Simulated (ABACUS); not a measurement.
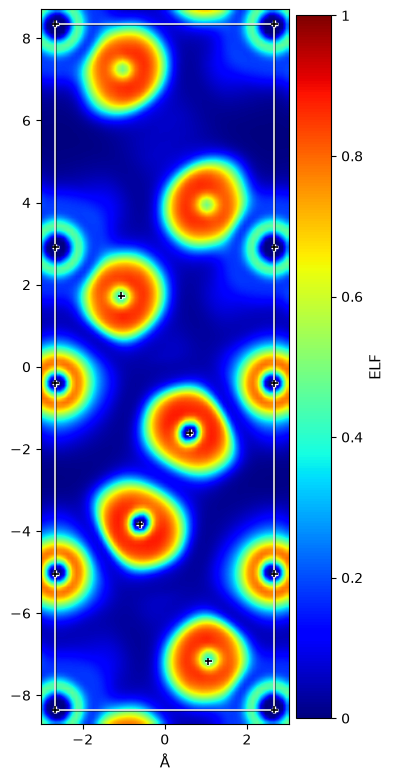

The ELF on a plane through atoms (crosses mark nuclei in the plane).

The calculation used ABACUS, Kohn-Sham DFT of a periodic cell, PBEsol, PseudoDojo NC SR 0.5 PBE standard.

Candidates:
A. AgSbO3, a = 5.34 Å, b = 5.34 Å, c = 16.71 Å, α = 90.00°, β = 90.00°, γ = 120.00°. Space group R-3; a cell that goes back to a database of computed crystals (as listed there, or changed since), not necessarily the ambient phase; not relaxed (largest force 0.6 eV/Å); computed pressure about 2 GPa in this cell.
B. SiO2, a = 4.95 Å, b = 4.95 Å, c = 7.31 Å, α = 90.00°, β = 90.00°, γ = 90.00°. Space group I-42d; a cell that goes back to a database of computed crystals (as listed there, or changed since), not necessarily the ambient phase; computed pressure about 3 GPa in this cell.

Q: Which system is this?

A: Candidate A: AgSbO3 on the (010) plane of the conventional cell, which holds Sb, Ag and O. Sb–O (2.01 Å): the ELF peaks at about 0.85 in the valence shell of O, 0.6 Å from its nucleus, and is about 0.30 at the midpoint; no localised pair shows between them. Ag–O (2.38 Å): the ELF is about 0.10 at the midpoint (no localised pair shows between them).

Time and hardware: of two timed runs behind this (PBEsol band structure; inputs of 6 to 10 atoms), the shorter needed 79 s of wall time and the longer 2.7 min, on 4 MPI ranks of Intel Xeon Platinum 8175M (Skylake/Cascade Lake) or Intel Xeon Platinum 8375C (Ice Lake). The hosts were shared with other jobs, which can slow a run.
